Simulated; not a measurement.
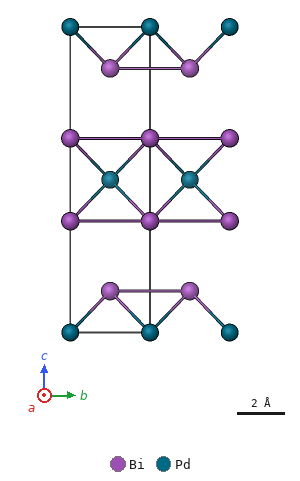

Solid Bi$_{2}$Pd (I4/mmm): the ratio of the cell's length along z to its lengths across, counted as 1 for the reference, is changed at fixed volume (a c/a path), with the atoms kept at their fractional coordinates. x, y and z are the Cartesian axes of the input. The picture shows the reference cell. Style: ball-and-stick. Shown: the conventional cell (2 times the calculation's cell), repeated 2 × 2 × 1 with one cell outlined, along the a axis. Lengths and directions refer to the drawn axes.

Theory: DFT PBE, scalar-relativistic, plane waves, PAW. Set-up: plane-wave cutoff 420 eV; k-point mesh 22 × 22 × 22; occupations gaussian; smearing width 0.15 eV; no spin polarisation. Energies (free energies at the smearing named) are counted from the relaxed crystal.

Input file:
```yaml
crystal:
  lattice:
    - [-1.7079366038, 1.7079366038, 6.5502354739]
    - [1.7079366038, -1.7079366038, 6.5502354739]
    - [1.7079366038, 1.7079366038, -6.5502354739]
  atoms:
    - { symbol: Bi, position: [0.3643831086, 0.3643831086, 0.0] }
    - { symbol: Bi, position: [0.6356168914, 0.6356168914, 0.0] }
    - { symbol: Pd, position: [0.0, 0.0, 0.0] }
basis:
  ecutwfc: 420
kpoints:
  mp_grid: { grid: [22, 22, 22] }
hamiltonian:
  xc: pbe
scf:
  occupations: { method: gaussian, width: 0.15 }
output:
  forces: true
  stress: true
  eigenvalues: true
  write_density: true
  write_potential: true
  elf: true
  volumetric_format: npy
```

Run as
```bash
dft run input.yaml --threads 1 --pin off --max-ram 2560MiB --backend cpu --events-out ev --progress --plain --runs-dir out
```

### What energies does the calculation give (the relative ratio: 0.80, 0.85, 0.92, 0.96, 1.00, 1.05, 1.10, 1.20)?

```csv
axial ratio over its reference value,E − E(ref) (meV/atom)
0.80,97.1
0.85,50.7
0.92,12.6
0.96,2.8
1.00,0.0
1.05,4.8
1.10,17.0
1.20,56.8
```

The lowest computed point lies at the relative ratio 1.00 (0.0 meV/atom). The end points stand at 97.1 meV/atom (0.80) and 56.8 meV/atom (1.20). The distortion keeps the space group I4/mmm. At the relative ratio 0.80 the cell of the drawing goes a 3.416 → 3.680 Å, b 3.416 → 3.680 Å, c 13.100 → 11.290 Å.

The computed profile:

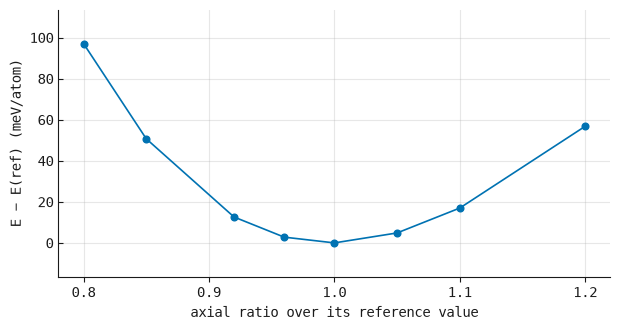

Timing: 8 of the runs behind this (PBE single point; inputs of 3 atoms) took 76 s to 2.3 min of wall time each (median 81 s), on one thread of Arm Neoverse V1. The hosts were shared with other jobs. The program was a development build.
